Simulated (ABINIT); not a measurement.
# LuSe (Fm-3m) in ABINIT: single point with PBEsol

Aim: the single point of LuSe with PBEsol.

Program: ABINIT 10.8.3 (patched build). These are calculated values, not measurements. Logs are shortened: lines on timing, memory, paths and dates and some standing lists are left out, and cuts for length are marked. The log counts tension as positive stress, the text compression.

## Step 1: The cell of the first run

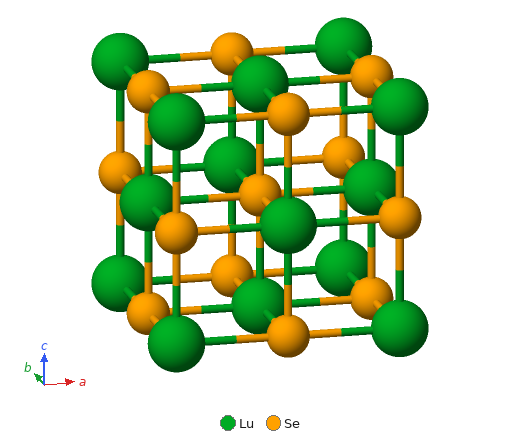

The structure, seen slightly off an axis (lutetium green, selenium orange).

## Step 2: Single point, PBEsol, spin-orbit coupling, no magnetisation (cell stretched)

Contents of run.abi:

```
# Pseudopotentials
pp_dirpath "./"
pseudos "Lu.GGA_PBE-JTH.xml, Se.GGA_PBE-JTH.xml"

# Structure
acell 7.548912893 7.548912893 7.548912893
rprim
     0.0000000000     0.7071067812     0.7071067812
     0.7071067812     0.0000000000     0.7071067812
     0.7071067812     0.7071067812     0.0000000000
ntypat 2
znucl 71 34
natom 2
typat 1 2
xred
     0.0000000000     0.0000000000     0.0000000000
     0.5000000000     0.5000000000     0.5000000000
chkprim 0
chksymtnons 0
tolsym 1.0e-6

# Plane-wave basis
ecut 489.804952 eV
pawecutdg 36.0

# k points
kptopt 4
ngkpt 6 6 6
nshiftk 1
shiftk 0.0 0.0 0.0

# Exchange and correlation
ixc -116133

# Bands and occupations
nband 40
occopt 3
tsmear 0.00183747

# Spin
nspinor 2
nspden 1
pawspnorb 1

# SCF cycle
nstep 100
tolvrs 1.0e-9

# Output
iomode 3
prtwf 0
prtden 0
prteig 0
prtebands 0
enunit 1
```

Potentials or basis: JTH PAW PBE v2.0.

Started as:

```
> abinit run.abi > log 2>&1
```

run.abo:

```text
.Version 10.8.3 of ABINIT
 Symmetries : space group F4 3 2 (#209); Bravais cF (face-center cubic)
================================================================================
 Values of the parameters that define the memory need of the present run
     intxc =       0    ionmov =       0      iscf =      17    lmnmax =      32
     lnmax =       8     mgfft =      30  mpssoang =       4    mqgrid =    3001
     natom =       2  nloc_mem =       2    nspden =       1   nspinor =       2
    nsppol =       1      nsym =      24    n1xccc =       1    ntypat =       2
    occopt =       3   xclevel =       2
       mpw =        1125          nfft =       27000          nkpt =          17
 PAW method is used; the additional fine FFT grid is defined by:
   mgfftf=        45    nfftf =     91125
================================================================================
================================================================================

--------------------------------------------------------------------------------
------------- Echo of variables that govern the present computation ------------
--------------------------------------------------------------------------------
 -outvars: echo values of preprocessed input variables --------
            acell      7.5489128930E+00  7.5489128930E+00  7.5489128930E+00 Bohr
              amu      1.74967000E+02  7.89600000E+01
          chkprim           0
      chksymtnons           0
             ecut      1.80000000E+01 Hartree
           enunit           1
              ixc     -116133
           kptopt           4
         kptrlatt        6    0    0      0    6    0      0    0    6
          kptrlen      4.52934774E+01
            natom           2
            nband          40
            ngfft          30      30      30
          ngfftdg          45      45      45
             nkpt          17
          nspinor           2
            nstep         100
             nsym          24
           ntypat           2
           occopt           3
        pawcpxocc           2
        pawecutdg      3.60000000E+01 Hartree
        pawspnorb           1
         pawxcdev           0
           prtden           0
        prtebands           0
           prteig           0
            prtwf           0
            rprim      0.0000000000E+00  7.0710678120E-01  7.0710678120E-01
                       7.0710678120E-01  0.0000000000E+00  7.0710678120E-01
                       7.0710678120E-01  7.0710678120E-01  0.0000000000E+00
          spgroup         209
           tolsym      1.00000000E-06
           tolvrs      1.00000000E-09
           tsmear      1.83747000E-03 Hartree
            typat      1  2
           useylm           1
           xangst      0.0000000000E+00  0.0000000000E+00  0.0000000000E+00
                       2.8246884160E+00  2.8246884160E+00  2.8246884160E+00
            xcart      0.0000000000E+00  0.0000000000E+00  0.0000000000E+00
                       5.3378874973E+00  5.3378874973E+00  5.3378874973E+00
[... 170 lines left out ...]
    2       0.000000000000      0.000000000000      0.000000000000

 cartesian coordinates (angstrom) at end:
    1      0.00000000000000     0.00000000000000     0.00000000000000
    2      2.82468841603394     2.82468841603394     2.82468841603394

 cartesian forces (hartree/bohr) at end:
    1     -0.00000000000000    -0.00000000000000     0.00000000000000
    2      0.00000000000000     0.00000000000000    -0.00000000000000
 frms,max,avg= 1.2719327E-31 1.9704697E-31   0.000E+00  0.000E+00  0.000E+00 h/b

 cartesian forces (eV/Angstrom) at end:
    1     -0.00000000000000    -0.00000000000000     0.00000000000000
    2      0.00000000000000     0.00000000000000    -0.00000000000000
 frms,max,avg= 6.5405409E-30 1.0132562E-29   0.000E+00  0.000E+00  0.000E+00 e/A
 length scales=  7.548912893000  7.548912893000  7.548912893000 bohr
              =  3.994712667357  3.994712667357  3.994712667357 angstroms
 Fermi (or HOMO) energy (eV) =   6.43826   Average Vxc (eV)= -10.78343
 Eigenvalues (   eV  ) for nkpt=  17  k points:
 kpt#   1, nband= 40, wtk=  0.00463, kpt=  0.0000  0.0000  0.0000 (reduced coord)
 -50.99273  -50.99273  -26.01774  -26.01774  -19.72918  -19.72918  -19.72918  -19.72918
  -9.26061   -9.26061   -0.59561   -0.59561   -0.59561   -0.59561   -0.53796   -0.53796
   0.77499    0.77499    0.93688    0.93688    0.93688    0.93688    0.98063    0.98063
   3.26138    3.26138    3.73176    3.73176    3.73176    3.73176    6.17115    6.17115
   6.17115    6.17115    6.34486    6.34486    6.39518    6.39518    7.12529    7.12529
 prteigrs : prtvol=0 or 1, do not print more k-points.

--- !EnergyTerms
iteration_state     : {dtset: 1, }
comment             : Components of total free energy in Hartree
kinetic             :  1.77567713742551E+01
hartree             :  7.55227690636822E+01
xc                  : -1.18360878407662E+01
Ewald energy        : -1.57249178543191E+02
psp_core            :  1.07844994132446E+01
local_psp           : -1.81655593998331E+02
PAW spherical_terms : -4.07075083193210E+01
internal            : -2.87384328850427E+02
'-kT*entropy'       : -1.80138222096996E-04
total_energy        : -2.87384508988649E+02
total_energy_eV     : -7.82013087520174E+03
...

--- !EnergyTermsDC
iteration_state     : {dtset: 1, }
comment             : '"Double-counting" decomposition of free energy'
band_energy         : -8.56706502219014E+00
Ewald energy        : -1.57249178543191E+02
psp_core            :  1.07844994132446E+01
xc_dc               : -7.64587326903141E+01
PAW spherical_terms : -5.58938563169443E+01
internal            : -2.87384333159395E+02
'-kT*entropy'       : -1.80138222096996E-04
total_energy_dc     : -2.87384513297617E+02
total_energy_dc_eV  : -7.82013099245472E+03
...

--- !EnergyTermsWithPAWCore
iteration_state     : {dtset: 1, }
comment             : 'Components of total free energy, including PAW core contributions'
Total energy        : -1.69877017977555E+04
Total energy DC     : -1.69877018020644E+04
Total energy (eV)   : -4.62258915050270E+05
Total energy DC (eV): -4.62258915167523E+05
...

 Cartesian components of stress tensor (hartree/bohr^3)
  sigma(1 1)=  1.19314592E-04  sigma(3 2)=  0.00000000E+00
  sigma(2 2)=  1.19314592E-04  sigma(3 1)=  0.00000000E+00
  sigma(3 3)=  1.19314592E-04  sigma(2 1)=  0.00000000E+00

-Cartesian components of stress tensor (GPa)         [Pressure= -3.5104E+00 GPa]
- sigma(1 1)=  3.51035650E+00  sigma(3 2)=  0.00000000E+00
- sigma(2 2)=  3.51035650E+00  sigma(3 1)=  0.00000000E+00
- sigma(3 3)=  3.51035650E+00  sigma(2 1)=  0.00000000E+00

== END DATASET(S) ==============================================================
================================================================================

 -outvars: echo values of variables after computation  --------
            acell      7.5489128930E+00  7.5489128930E+00  7.5489128930E+00 Bohr
           etotal     -2.8738451330E+02
            fcart     -9.1463875787E-49 -9.8523483384E-32  1.9704696677E-31
                       9.1463875787E-49  9.8523483384E-32 -1.9704696677E-31
            rprim      0.0000000000E+00  7.0710678120E-01  7.0710678120E-01
                       7.0710678120E-01  0.0000000000E+00  7.0710678120E-01
                       7.0710678120E-01  7.0710678120E-01  0.0000000000E+00
           strten      1.1931459238E-04  1.1931459238E-04  1.1931459238E-04
                       0.0000000000E+00  0.0000000000E+00  0.0000000000E+00
           xangst      0.0000000000E+00  0.0000000000E+00  0.0000000000E+00
                       2.8246884160E+00  2.8246884160E+00  2.8246884160E+00
             xred      0.0000000000E+00  0.0000000000E+00  0.0000000000E+00
                       5.0000000000E-01  5.0000000000E-01  5.0000000000E-01
 Calculation completed.
```

It took 4.6 min on 1 thread of Arm Neoverse V1, shared host; peak memory 0.15 GiB.

Results:

```yaml
Free_energy: -7820.1310 eV
Band_gap_on_the_k_mesh: none (metal or under the smearing width)
Valence_electrons_inside_the_program's_atomic_spheres: Lu 22.74; Se 4.06
```

Caveat: the cutoff is too short for stress, so the log's stress isn't used; the PAW data sets were made with another functional, which shifts forces and pressure a little.
